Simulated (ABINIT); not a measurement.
**Geometry relaxation of ZrS (part 1 of 3)**

The run: geometry relaxation of ZrS (Fm-3m, 2 atoms in the cell). Method and program: Kohn-Sham DFT of a periodic cell, LDA, JTH PAW LDA v2.0, no spin polarisation (ABINIT 10.8.3).

The structure derives from an entry of the Crystallography Open Database.

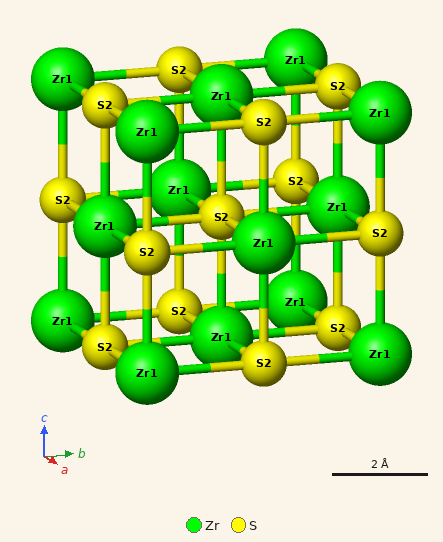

The starting structure (ball-and-stick view of the cell 4 times as large as that of the calculation, set on its symmetry axes, seen slightly off an axis; atoms are numbered from 1 in the order of the input). An atom can appear more than once, as a periodic image. Near neighbours in the periodic cell (some may lie outside the picture): Zr has 6 S at 2.62 Å; S has 6 Zr at 2.62 Å.

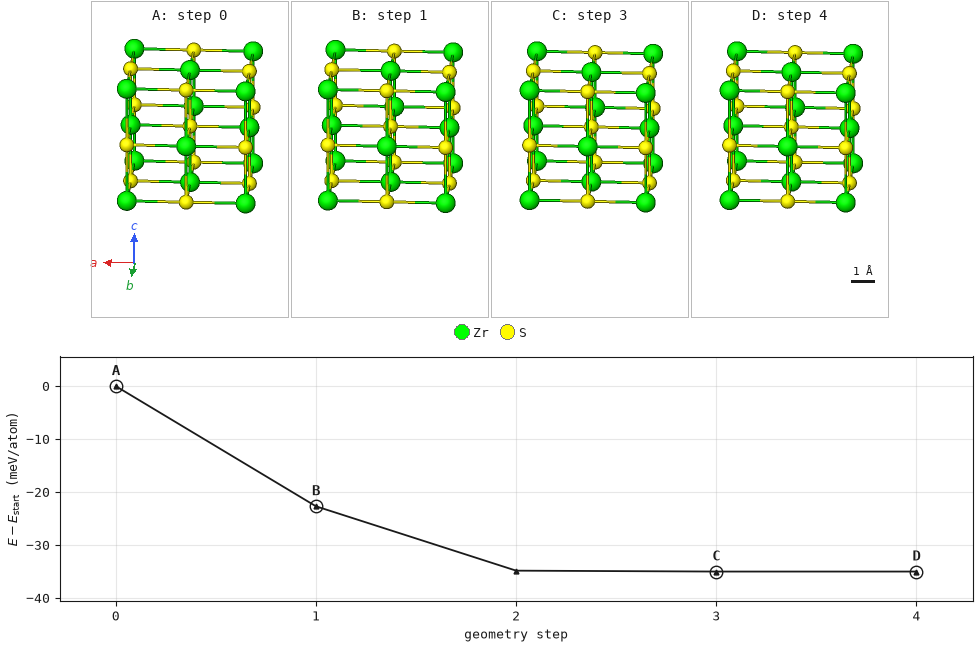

Frames of the relaxation (ball-and-stick view of the cell 4 times as large as that of the calculation, set on its symmetry axes, seen at an oblique angle) above the curves, on which the letters mark them (steps are counted from 0).

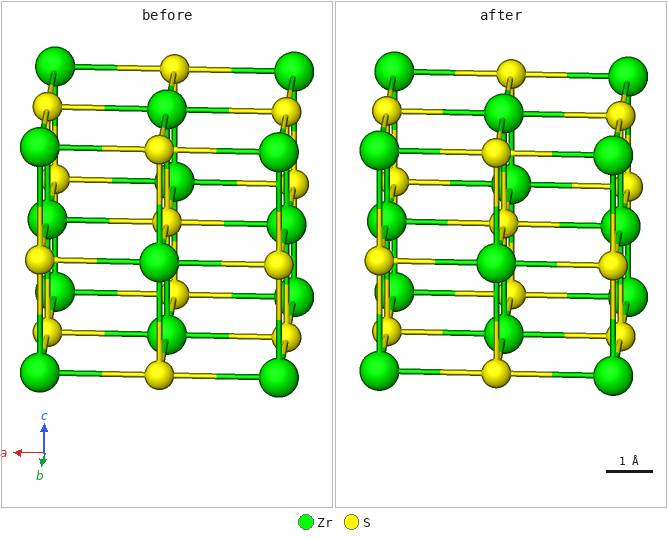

Before (left) and after (right) the relaxation, at one scale (ball-and-stick view of the cell 4 times as large as that of the calculation, set on its symmetry axes, seen at an oblique angle). After 4 geometry steps the energy has fallen by 35.0 meV per atom. All forces vanish by symmetry, so only the cell relaxes. The atoms keep their places relative to the cell (all moves are under 0.005 Å). Cell: a = b = c 5.250 → 5.134 Å (−2.2 %). Volume −6.5 %. Distances before and after: Zr1–S2 2.625 → 2.567 Å. The space group stays Fm-3m (No. 225). (Atoms are counted from 1 in the order of the input.)

These pictures come from the run below.

### Input
```
# Pseudopotentials
pp_dirpath "./"
pseudos "Zr.LDA_PW-JTH.xml, S.LDA_PW-JTH.xml"

# Structure
acell 3.7123106012 3.7123106012 3.7123106012 Angstrom
rprim
     0.0000000000     0.7071067812     0.7071067812
     0.7071067812     0.0000000000     0.7071067812
     0.7071067812     0.7071067812     0.0000000000
ntypat 2
znucl 40 16
natom 2
typat 1 2
chkprim 0
chksymtnons 0
tolsym 1.0e-6
xred
            0.0            0.0            0.0
            1/2            1/2            1/2

# Plane-wave basis
ecut 20.0
pawecutdg 40.0
ecutsm 0.5

# k points
kptopt 1
ngkpt 7 7 7
nshiftk 1
shiftk 0.0 0.0 0.0

# Exchange and correlation
ixc 7

# Bands and occupations
nband 13
occopt 3
tsmear 0.05 eV

# SCF cycle
nstep 80
tolvrs 1.0e-10

# Output
iomode 3
prteig 0
prtebands 0
prtwf 0
prtden 0

# Relaxation
ionmov 2
optcell 2
ntime 50
tolmxf 2.0e-5
dilatmx 1.08
```

Command:
```bash
abinit run.abi > log 2>&1
```

### Log
```
.Version 10.8.3 of ABINIT
 Symmetries : space group Fm -3 m (#225); Bravais cF (face-center cubic)
================================================================================
 Values of the parameters that define the memory need of the present run
     intxc =       0    ionmov =       2      iscf =      17    lmnmax =      18
     lnmax =       6     mgfft =      32  mpssoang =       3    mqgrid =    3001
     natom =       2  nloc_mem =       2    nspden =       1   nspinor =       1
    nsppol =       1      nsym =      48    n1xccc =       1    ntypat =       2
    occopt =       3   xclevel =       1
       mpw =        1329          nfft =       32768          nkpt =          20
 PAW method is used; the additional fine FFT grid is defined by:
   mgfftf=        45    nfftf =     91125
================================================================================
================================================================================

--------------------------------------------------------------------------------
------------- Echo of variables that govern the present computation ------------
--------------------------------------------------------------------------------
 -outvars: echo values of preprocessed input variables --------
            acell      7.0152503306E+00  7.0152503306E+00  7.0152503306E+00 Bohr
              amu      9.12240000E+01  3.20660000E+01
          chkprim           0
      chksymtnons           0
          dilatmx      1.08000000E+00
             ecut      2.00000000E+01 Hartree
           ecutsm      5.00000000E-01 Hartree
           ionmov           2
              ixc           7
         kptrlatt        7    0    0      0    7    0      0    0    7
          kptrlen      4.91067523E+01
            natom           2
            nband          13
            ngfft          32      32      32
          ngfftdg          45      45      45
             nkpt          20
            nstep          80
             nsym          48
            ntime          50
           ntypat           2
           occopt           3
          optcell           2
        pawecutdg      4.00000000E+01 Hartree
           prtden           0
        prtebands           0
           prteig           0
            prtwf           0
            rprim      0.0000000000E+00  7.0710678120E-01  7.0710678120E-01
                       7.0710678120E-01  0.0000000000E+00  7.0710678120E-01
                       7.0710678120E-01  7.0710678120E-01  0.0000000000E+00
          spgroup         225
           tolmxf      2.00000000E-05
           tolsym      1.00000000E-06
           tolvrs      1.00000000E-10
           tsmear      1.83746611E-03 Hartree
            typat      1  2
           useylm           1
           xangst      0.0000000000E+00  0.0000000000E+00  0.0000000000E+00
                       2.6250000000E+00  2.6250000000E+00  2.6250000000E+00
            xcart      0.0000000000E+00  0.0000000000E+00  0.0000000000E+00
                       4.9605310806E+00  4.9605310806E+00  4.9605310806E+00
             xred      0.0000000000E+00  0.0000000000E+00  0.0000000000E+00
                       5.0000000000E-01  5.0000000000E-01  5.0000000000E-01
            znucl       40.00000   16.00000

================================================================================

 chkinp: Checking input parameters for consistency.

================================================================================
== DATASET  1 ==================================================================

--- !DatasetInfo
iteration_state: {dtset: 1, }
dimensions: {natom: 2, nkpt: 20, mband: 13, nsppol: 1, nspinor: 1, nspden: 1, mpw: 1329, }
cutoff_energies: {ecut:  20.0, pawecutdg:  40.0, }
electrons: {nelect:   1.80000000E+01, charge:   0.00000000E+00, occopt:   3.00000000E+00, tsmear:   1.83746611E-03, }
meta: {optdriver: 0, ionmov: 2, optcell: 2, iscf: 17, paral_kgb: 0, }
...

 Exchange-correlation functional for the present dataset will be:
  LDA: Perdew-Wang 92 LSD fit to Ceperley-Alder data - ixc=7
  J.P.Perdew and Y.Wang, PRB 45, 13244 (1992)

 Real(R)+Recip(G) space primitive vectors, cartesian coordinates (Bohr,Bohr^-1):
 R(1)=  0.0000000  4.9605311  4.9605311  G(1)= -0.1007957  0.1007957  0.1007957
 R(2)=  4.9605311  0.0000000  4.9605311  G(2)=  0.1007957 -0.1007957  0.1007957
 R(3)=  4.9605311  4.9605311  0.0000000  G(3)=  0.1007957  0.1007957 -0.1007957
 Unit cell volume ucvol=  2.4412627E+02 bohr^3
 Angles (23,13,12)=  6.00000000E+01  6.00000000E+01  6.00000000E+01 degrees

 Coarse grid specifications (used for wave-functions):

 getcut: wavevector=  0.0000  0.0000  0.0000  ngfft=  32  32  32
         ecut(hartree)=     23.328   => boxcut(ratio)=   2.09799

 Fine grid specifications (used for densities):

 getcut: wavevector=  0.0000  0.0000  0.0000  ngfft=  45  45  45
         ecut(hartree)=     46.656   => boxcut(ratio)=   2.03981

--- Pseudopotential description ------------------------------------------------
- pspini: atom type   1  psp file is ./Zr.LDA_PW-JTH.xml
 Pseudopotential format is: paw10
 basis_size (lnmax)=  6 (lmn_size= 18), orbitals=   0   0   1   1   2   2
 Spheres core radius: rc_sph= 2.22030268
 Shapefunction is BESSEL type: shapef(r,l)=aa(1,l)*jl(q(1,l)*r)+aa(2,l)*jl(q(2,l)*r)
 Radius for shape functions =  2.22030268
 Compensation charge density is not taken into account in XC energy/potential

- pspini: atom type   2  psp file is ./S.LDA_PW-JTH.xml
 Pseudopotential format is: paw10
 basis_size (lnmax)=  4 (lmn_size=  8), orbitals=   0   0   1   1
 Spheres core radius: rc_sph= 1.90380259
 Shapefunction is SIN type: shapef(r)=[sin(pi*r/rshp)/(pi*r/rshp)]**2
 Radius for shape functions =  1.40128485
 Compensation charge density is not taken into account in XC energy/potential

   3.29014184E+02                                ecore*ucvol(ha*bohr**3)
--------------------------------------------------------------------------------

================================================================================

=== [ionmov= 2] Broyden-Fletcher-Goldfarb-Shanno method (forces)
================================================================================

--- Iteration: ( 1/50) Internal Cycle: (1/1)
--------------------------------------------------------------------------------

---SELF-CONSISTENT-FIELD CONVERGENCE--------------------------------------------

--- !BeginCycle
iteration_state: {dtset: 1, itime: 1, icycle: 1, }
solver: {iscf: 17, nstep: 80, nline: 4, wfoptalg: 10, }
tolerances: {tolvrs: 1.00E-10, }
...

     iter   Etot(hartree)      deltaE(h)  residm     nres2
 ETOT  1  -58.111718031055    -5.811E+01 1.942E-01 7.999E+00
 ETOT  2  -58.163585405588    -5.187E-02 2.406E-02 7.181E-01
 ETOT  3  -58.163381314238     2.041E-04 4.211E-03 1.276E-01
 ETOT  4  -58.163337654466     4.366E-05 3.602E-03 5.817E-04
 ETOT  5  -58.163337745307    -9.084E-08 1.844E-03 8.745E-05
 ETOT  6  -58.163337853090    -1.078E-07 1.795E-03 1.744E-06
 ETOT  7  -58.163337851854     1.236E-09 5.668E-04 4.735E-08
 ETOT  8  -58.163337851935    -8.091E-11 5.503E-04 2.708E-09
 ETOT  9  -58.163337851937    -2.316E-12 3.916E-04 1.944E-11

 At SCF step    9       nres2   =  1.94E-11 < tolvrs=  1.00E-10 =>converged.

 Cartesian components of stress tensor (hartree/bohr^3)
  sigma(1 1)=  3.05945480E-04  sigma(3 2)=  0.00000000E+00
  sigma(2 2)=  3.05945480E-04  sigma(3 1)=  0.00000000E+00
  sigma(3 3)=  3.05945480E-04  sigma(2 1)=  0.00000000E+00

--- !ResultsGS
iteration_state: {dtset: 1, itime: 1, icycle: 1, }
comment   : Summary of ground state results
lattice_vectors:
- [  0.0000000,   4.9605311,   4.9605311, ]
- [  4.9605311,   0.0000000,   4.9605311, ]
- [  4.9605311,   4.9605311,   0.0000000, ]
lattice_lengths: [   7.01525,    7.01525,    7.01525, ]
lattice_angles: [ 60.000,  60.000,  60.000, ] # degrees, (23, 13, 12)
lattice_volume:   2.4412627E+02
convergence: {deltae: -2.316E-12, res2:  1.944E-11, residm:  3.916E-04, diffor: null, }
etotal    :  -5.81633379E+01
entropy   :   0.00000000E+00
fermie    :   4.49440460E-01
cartesian_stress_tensor: # hartree/bohr^3
- [  3.05945480E-04,   0.00000000E+00,   0.00000000E+00, ]
- [  0.00000000E+00,   3.05945480E-04,   0.00000000E+00, ]
- [  0.00000000E+00,   0.00000000E+00,   3.05945480E-04, ]
pressure_GPa:  -9.0012E+00
xred      :
- [  0.0000E+00,   0.0000E+00,   0.0000E+00, Zr]
- [  5.0000E-01,   5.0000E-01,   5.0000E-01,  S]
cartesian_forces: # hartree/bohr
- [ -0.00000000E+00,  -0.00000000E+00,  -0.00000000E+00, ]
- [ -0.00000000E+00,  -0.00000000E+00,  -0.00000000E+00, ]
force_length_stats: {min:   0.00000000E+00, max:   0.00000000E+00, mean:   0.00000000E+00, }
...

 Integrated electronic density in atomic spheres:
 ------------------------------------------------
 Atom  Sphere_radius  Integrated_density
    1        2.22030          9.05783081
    2        1.90380          3.65990004

---OUTPUT-----------------------------------------------------------------------

 Cartesian coordinates (xcart) [bohr]
  0.00000000000000E+00  0.00000000000000E+00  0.00000000000000E+00
  4.96053108056305E+00  4.96053108056305E+00  4.96053108056305E+00
 Reduced coordinates (xred)
  0.00000000000000E+00  0.00000000000000E+00  0.00000000000000E+00
  5.00000000000000E-01  5.00000000000000E-01  5.00000000000000E-01
 Cartesian forces (fcart) [Ha/bohr]; max,rms= 0.00000E+00 0.00000E+00 (free atoms)
 -0.00000000000000E+00 -0.00000000000000E+00 -0.00000000000000E+00
 -0.00000000000000E+00 -0.00000000000000E+00 -0.00000000000000E+00
 Gradient of E wrt nuclear positions in reduced coordinates (gred)
  0.00000000000000E+00  0.00000000000000E+00  0.00000000000000E+00
  0.00000000000000E+00  0.00000000000000E+00  0.00000000000000E+00
 Scale of Primitive Cell (acell) [bohr]
  7.01525033057207E+00  7.01525033057207E+00  7.01525033057207E+00
 Real space primitive translations (rprimd) [bohr]
  0.00000000000000E+00  4.96053108056305E+00  4.96053108056305E+00
  4.96053108056305E+00  0.00000000000000E+00  4.96053108056305E+00
  4.96053108056305E+00  4.96053108056305E+00  0.00000000000000E+00
 Unitary Cell Volume (ucvol) [Bohr^3]=  2.44126272983485E+02
 Angles (23,13,12)= [degrees]
  6.00000000000000E+01  6.00000000000000E+01  6.00000000000000E+01
 Lengths [Bohr]
  7.01525033070553E+00  7.01525033070553E+00  7.01525033070553E+00
 Stress tensor in cartesian coordinates (strten) [Ha/bohr^3]
  3.05945479689585E-04  0.00000000000000E+00  0.00000000000000E+00
  0.00000000000000E+00  3.05945479689584E-04  0.00000000000000E+00
  0.00000000000000E+00  0.00000000000000E+00  3.05945479689583E-04
 Total energy (etotal) [Ha]= -5.81633378519370E+01

--- Iteration: ( 2/50) Internal Cycle: (1/1)
--------------------------------------------------------------------------------

---SELF-CONSISTENT-FIELD CONVERGENCE--------------------------------------------

--- !BeginCycle
iteration_state: {dtset: 1, itime: 2, icycle: 1, }
solver: {iscf: 17, nstep: 80, nline: 4, wfoptalg: 10, }
tolerances: {tolvrs: 1.00E-10, }
...

     iter   Etot(hartree)      deltaE(h)  residm     nres2
 ETOT  1  -58.168443877164    -5.817E+01 5.264E-04 1.472E+00
 ETOT  2  -58.165106712170     3.337E-03 2.976E-04 1.156E-01
 ETOT  3  -58.165003995370     1.027E-04 8.613E-05 8.060E-03
 ETOT  4  -58.165004631562    -6.362E-07 1.532E-04 5.674E-04
 ETOT  5  -58.165004395835     2.357E-07 3.652E-05 1.484E-05
 ETOT  6  -58.165004406437    -1.060E-08 6.638E-05 3.458E-06
 ETOT  7  -58.165004399244     7.193E-09 1.492E-05 2.460E-08
 ETOT  8  -58.165004399446    -2.027E-10 2.785E-05 9.364E-09
 ETOT  9  -58.165004399426     2.055E-11 6.114E-06 5.257E-11

 At SCF step    9       nres2   =  5.26E-11 < tolvrs=  1.00E-10 =>converged.

 Cartesian components of stress tensor (hartree/bohr^3)
  sigma(1 1)=  1.91726737E-04  sigma(3 2)=  0.00000000E+00
  sigma(2 2)=  1.91726737E-04  sigma(3 1)=  0.00000000E+00
  sigma(3 3)=  1.91726737E-04  sigma(2 1)=  0.00000000E+00

--- !ResultsGS
iteration_state: {dtset: 1, itime: 2, icycle: 1, }
comment   : Summary of ground state results
lattice_vectors:
- [  0.0000000,   4.9150015,   4.9150015, ]
- [  4.9150015,   0.0000000,   4.9150015, ]
- [  4.9150015,   4.9150015,   0.0000000, ]
lattice_lengths: [   6.95086,    6.95086,    6.95086, ]
lattice_angles: [ 60.000,  60.000,  60.000, ] # degrees, (23, 13, 12)
lattice_volume:   2.3746574E+02
convergence: {deltae:  2.055E-11, res2:  5.257E-11, residm:  6.114E-06, diffor: null, }
etotal    :  -5.81650044E+01
entropy   :   0.00000000E+00
fermie    :   4.64017566E-01
cartesian_stress_tensor: # hartree/bohr^3
- [  1.91726737E-04,   0.00000000E+00,   0.00000000E+00, ]
- [  0.00000000E+00,   1.91726737E-04,   0.00000000E+00, ]
- [  0.00000000E+00,   0.00000000E+00,   1.91726737E-04, ]
pressure_GPa:  -5.6408E+00
xred      :
- [  0.0000E+00,   0.0000E+00,   0.0000E+00, Zr]
- [  5.0000E-01,   5.0000E-01,   5.0000E-01,  S]
cartesian_forces: # hartree/bohr
- [ -0.00000000E+00,  -0.00000000E+00,  -0.00000000E+00, ]
- [ -0.00000000E+00,  -0.00000000E+00,  -0.00000000E+00, ]
force_length_stats: {min:   0.00000000E+00, max:   0.00000000E+00, mean:   0.00000000E+00, }
...

 Integrated electronic density in atomic spheres:
 ------------------------------------------------
 Atom  Sphere_radius  Integrated_density
    1        2.22030          9.07542543
    2        1.90380          3.67617305

---OUTPUT-----------------------------------------------------------------------
```

Run time: the LDA cell relaxation behind this (2 atoms in its input) needed 45 s (wall time) on one thread of Arm Neoverse V1. The host was shared, so the time is rough.
